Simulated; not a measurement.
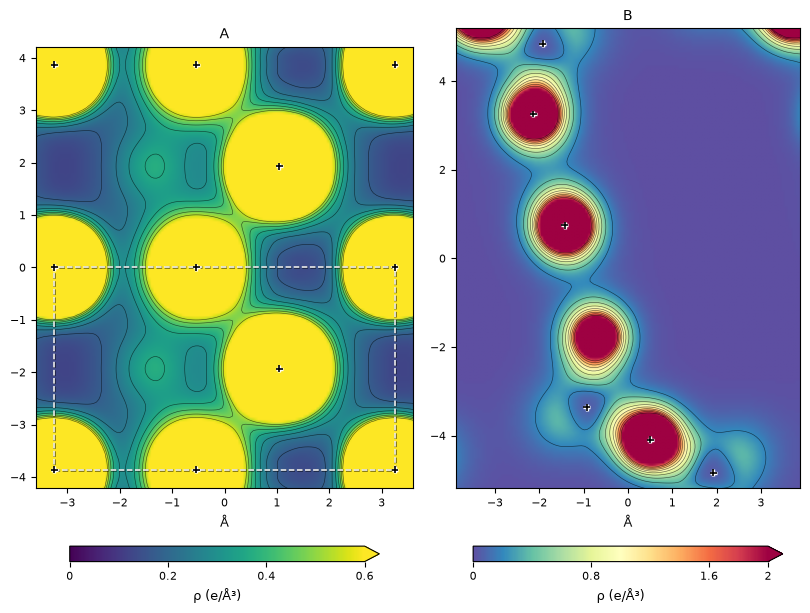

The valence charge density (pseudo) of 2 systems, each on a plane through atoms (crosses mark nuclei in the plane).

The calculation used DFT LDA, scalar-relativistic, plane waves, PAW.

System 1: SiO2, the (11̄0) plane of the conventional cell. Space group P-1; a structure from a database of computed crystals, not necessarily the ambient phase; changed on purpose from its base cell (strain along c alone, the other axes held, atoms relaxed: +2.0 %); computed pressure about −2 GPa in this cell.

```
Si O
1.0
    -5.24473   -0.02647    0.02478
    -2.61942    4.72999    4.44408
    -2.57737    4.80616   -4.50064
Si O
4 8
Direct
  0.91103 0.93090 0.23839
  0.41463 0.74075 0.42964
  0.08897 0.06910 0.76161
  0.58537 0.25925 0.57036
  0.74285 0.13176 0.36910
  0.25715 0.86824 0.63090
  0.19979 0.79514 0.29710
  0.29823 0.20495 0.70929
  0.80021 0.20486 0.70290
  0.70177 0.79505 0.29071
  0.00000 0.00000 0.00000
  0.50000 0.50000 0.50000
```

System 2: ZrAsRu, the (010) plane of the conventional cell. Space group P-62m; a cell that goes back to a database of computed crystals (as listed there, or changed since), not necessarily the ambient phase; computed without spin polarisation.

```yaml
crystal:
  lattice:
    - [6.50832, 0.00000, 0.00000]
    - [-3.25416, 5.63637, 0.00000]
    - [0.00000, 0.00000, 3.86584]
  atoms:
    - { symbol: Zr, position: [0.41767, 0.41767, 0.50000] }
    - { symbol: Zr, position: [0.58233, 0.00000, 0.50000] }
    - { symbol: Zr, position: [0.00000, 0.58233, 0.50000] }
    - { symbol: As, position: [0.00000, 0.00000, 0.50000] }
    - { symbol: As, position: [0.66667, 0.33333, 0.00000] }
    - { symbol: As, position: [0.33333, 0.66667, 0.00000] }
    - { symbol: Ru, position: [0.00000, 0.24339, 0.00000] }
    - { symbol: Ru, position: [0.24339, 0.00000, 0.00000] }
    - { symbol: Ru, position: [0.75661, 0.75661, 0.00000] }
```

Match each panel to its system.

Answer. Panel A is system 2, ZrAsRu: the plane holds Zr, As and Ru. As–Ru (2.50 Å): the density is about 0.49 e/Å³ at the midpoint. Panel B is system 1, SiO2: the plane holds Si and O. Si–O (1.61 Å): ρ is about 1.2 e/Å³ halfway.

Wall times: LDA cell relaxation (9 atoms), 3.7 min; LDA relaxation (12 atoms), 4.1 min. They ran on 2 threads of Intel Xeon at 2.5 GHz (Skylake/Cascade Lake). Launch command of the longer: `dft run input.yaml --threads 2 --pin off --max-ram 5120MiB --backend cpu --events-out ev --progress --plain --runs-dir out`. The times give a sense of scale, and aren't a controlled comparison. The hosts were shared, so the times are rough. The program was a development build.
